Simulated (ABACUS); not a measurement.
# A series of single points on Pb

System: Pb (1 atom in the cell).
Method: Kohn-Sham DFT of a periodic cell, PBEsol, PseudoDojo NC SR 0.4.1 PBEsol standard, no spin polarisation (ABACUS 3.10.1).

The 7 runs differ only in the geometry, by an even scaling of the cell at fixed fractional positions. The structure derives from an entry of the Crystallography Open Database.

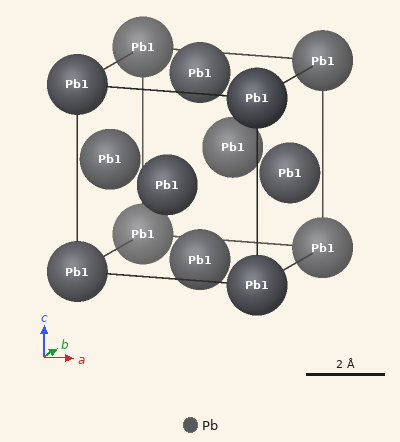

Figure 1. The structure of run 4 (spheres-only view of the cell 4 times as large as that of the calculation, set on its symmetry axes, seen slightly off an axis; atoms are numbered from 1 in the order of the input). An atom can appear more than once, as a periodic image.

**Input of run 4**
```
INPUT_PARAMETERS
suffix              Pb
calculation         scf
basis_type          pw
pseudo_dir          ./
symmetry            1
dft_functional      pbesol
ecutwfc             63
pseudo_rcut         7
nspin               1
nbands              11
ks_solver           dav
smearing_method     fd
smearing_sigma      0.00367493
scf_thr             1e-08
scf_nmax            100
mixing_type         broyden
mixing_beta         0.7
cal_force           1
cal_stress          1
kpar                4
```

**File STRU of run 4**
```
ATOMIC_SPECIES
Pb 207.2000 Pb.upf

LATTICE_CONSTANT
1.8897261246

LATTICE_VECTORS
0.0000000000 2.4750200000 2.4750200000
2.4750200000 0.0000000000 2.4750200000
2.4750200000 2.4750200000 0.0000000000

ATOMIC_POSITIONS
Direct

Pb
0.0
1
0.0000000000 0.0000000000 0.0000000000 1 1 1
```

**File KPT of run 4**
```
K_POINTS
0
Gamma
9 9 9 0 0 0
```

Command:
```bash
OMP_NUM_THREADS=1 mpirun -np 4 abacus > log
```

Run 6 differs from it as follows:
```diff
-0.0000000000 2.4750200000 2.4750200000
-2.4750200000 0.0000000000 2.4750200000
-2.4750200000 2.4750200000 0.0000000000
+0.0000000000 2.5075897876 2.5075897876
+2.5075897876 0.0000000000 2.5075897876
+2.5075897876 2.5075897876 0.0000000000
```

**Results, with one run withheld**

```tsv
run	volume per atom (Å³)	free energy per atom, from the lowest run given (meV)	pressure (GPa)
1	28.503	11.68	2.79
2	29.110	3.59	1.53
3	29.716	0.00	0.41
4	30.323	0.40	−0.58
5	30.929	4.30	−1.44
6	31.535	?	?
7	32.142	20.91	−2.87
```

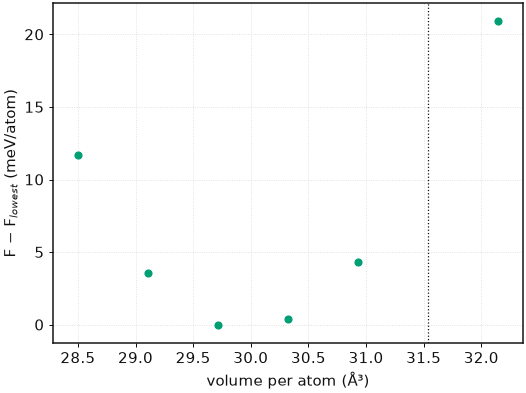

Figure 2. Free energy per atom of the runs given; the dotted line marks run 6.

Fit the runs given and predict run 6.

A cubic polynomial in V^(−2/3) (the Birch–Murnaghan form), fitted to the 6 runs given, misses them by at most 0.01 meV per atom. With x = V^(−2/3) − 0.10339 Å⁻², it reads F = −0.19966 − 567.35 x + 9.579e+05 x² + 6.3123e+06 x³ (meV per atom). At run 6 it gives 11.25 meV per atom, and the run itself gives 11.26. The slope of the fit gives a pressure −dF/dV of −2.21 GPa there, and the run prints −2.20 GPa. The fit has its minimum at 29.952 Å³ per atom, where V d²F/dV² gives 49.3 GPa: the bulk modulus at this level, since symmetry fixes the shape and the positions.

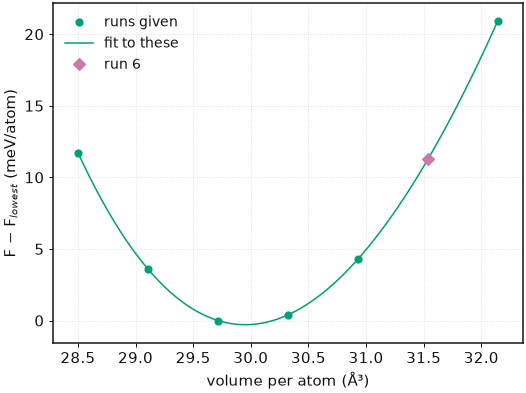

Figure 3. The fit and the withheld run.

**Some lines of the output (run 6)**
```
[...]
                          Volume (Bohr^3) = 212.812
                             Volume (A^3) = 31.5354
 E_Fermi        0.7782899448         10.5891779449
 E_Fermi        0.7734088078         10.5227666701
 E_Fermi        0.7727704242         10.5140810151
 E_Fermi        0.7723755382         10.5087083152
 E_Fermi        0.7723819463         10.5087955016
 E_KS(sigma->0) -140.5394528001      -1912.1373518827
 E_Fermi        0.7723805116         10.5087759814
 final etot is -1912.1390235 eV
 EFERMI = 10.508775981 eV
 TOTAL-PRESSURE: -22.001695 KBAR
 !FINAL_ETOT_IS -1912.1390234636830883 eV
```

Notes: Spin–orbit coupling is left out, which matters for Pb.

Run times: 7 timed runs behind this (PBEsol equation of state) took 2.9 to 3 s of wall time each (median 3 s), on 4 MPI ranks of Intel Xeon Platinum 8488C (Sapphire Rapids). The hosts were shared with other jobs, which can slow a run.
